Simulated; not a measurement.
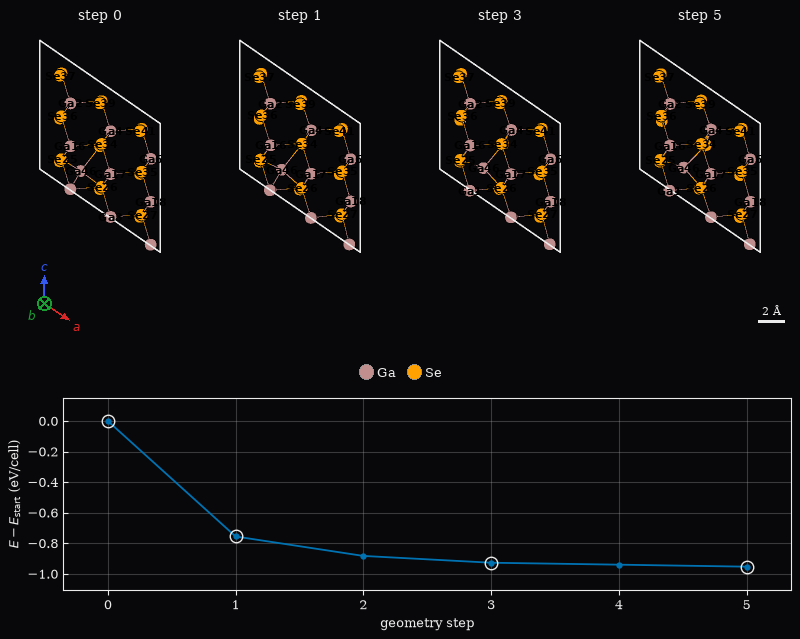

Frames of a relaxation of a defect cell of composition Ga19Se27, marked on the history of the run. A ball-and-stick model of the cell of the calculation (origin shifted), seen along the b axis.

Case: Ga interstitial, charge +0, atoms relaxed at the host's cell.

These are results of DFT PBEsol, scalar-relativistic, plane waves, PAW, not measurements. Settings: plane-wave cutoff 420 eV; k-point mesh 2 × 2 × 2; occupations gaussian; smearing width 0.01 eV; collinear spin; atoms relaxed in a fixed cell; force threshold 0.025 eV/Å; at most 45 steps.

> What happens along the run?

The run was cut off at its time limit before it had confirmed the relaxation, so the last structure need not be the relaxed one. The atom that moves furthest is a Se atom (0.48 Å roughly along [2 1 2]). By element the largest moves are Se 0.48 Å, Ga 0.36 Å. The cell doesn't change. Some distances before and after: Ga–Ga 2.470 → 2.845 Å, Ga–Se 2.529 → 2.741 Å, Ga–Se 2.728 → 2.823 Å, Ga–Se 2.463 → 2.518 Å. Bond angles that change, for instance: Se–Ga–Se 174.4° → 158.0°, Se–Ga–Se 111.9° → 97.1°, Se–Ga–Se 94.2° → 108.1°. After 5 geometry steps the energy has fallen by 0.953 eV per cell of the calculation. The largest force component goes from 1.5 to 0.095 eV/Å. The program noted that the starting moments weren't kept. The run took 25 min on 4 threads of Arm Neoverse V2 (shared host), peak memory 8.7 GiB. From step 0 to 1: Se atoms move most (0.19 Å), energy −0.755 eV per cell of the calculation. From step 1 to 3: a Ga atom moves most (0.20 Å), energy −0.172 eV per cell of the calculation. From step 3 to 5: a Se atom moves most (0.23 Å), energy −25.8 meV per cell of the calculation.
